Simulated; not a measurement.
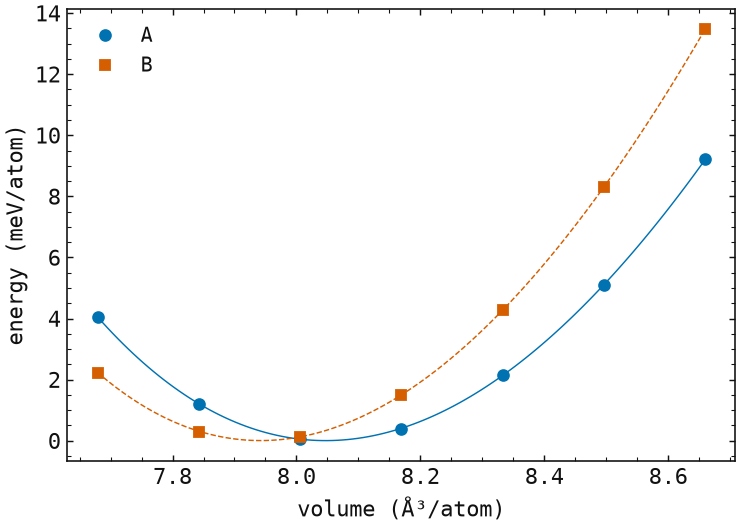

The figure compares two calculations of the energy against volume, each curve from its own zero. The first is for LiF, space group Fm-3m (No. 225).

The cell holds 2 atoms.

How it was computed, with an electronic-structure code: plane-wave DFT, no spin polarisation; energies at scaled volumes of the given cell, shape and fractions fixed, counted from the fit's minimum, third-order Birch-Murnaghan fit. Level: PBEsol.

| setting | value |
| --- | --- |
| k mesh | 11×11×11 |
| occupations | Fermi–Dirac |
| smearing width | 0.05 eV |
| potentials | built-in PAW |
| wave cutoff | 420 eV |
| density cutoff | 1680 eV |

In the second, the level changes from PBEsol to r2SCAN. The second calculation uses wave cutoff 500.0 eV.

Question: Which of A and B is the second calculation, and what did the change do?

Answer: B. The equilibrium volume falls from 8.05 to 7.94 Å³/atom (−1.4 %) and the bulk modulus rises from 71.4 to 77.4 GPa (+8.4 %).

V0 and the bulk modulus come from third-order Birch–Murnaghan fits.

Timing: 16 timed runs behind this (inputs of 2 atoms) took 0.28 to 4.2 s of wall time each (median 0.56 s), on 2 threads of Intel Xeon 6975P-C (Granite Rapids). Of these: PBEsol single point (7 runs), 0.28 to 0.47 s each; r2SCAN equation of state, 4.2 s. This isn't a like-for-like benchmark. The hosts were shared, and the program was a development build.
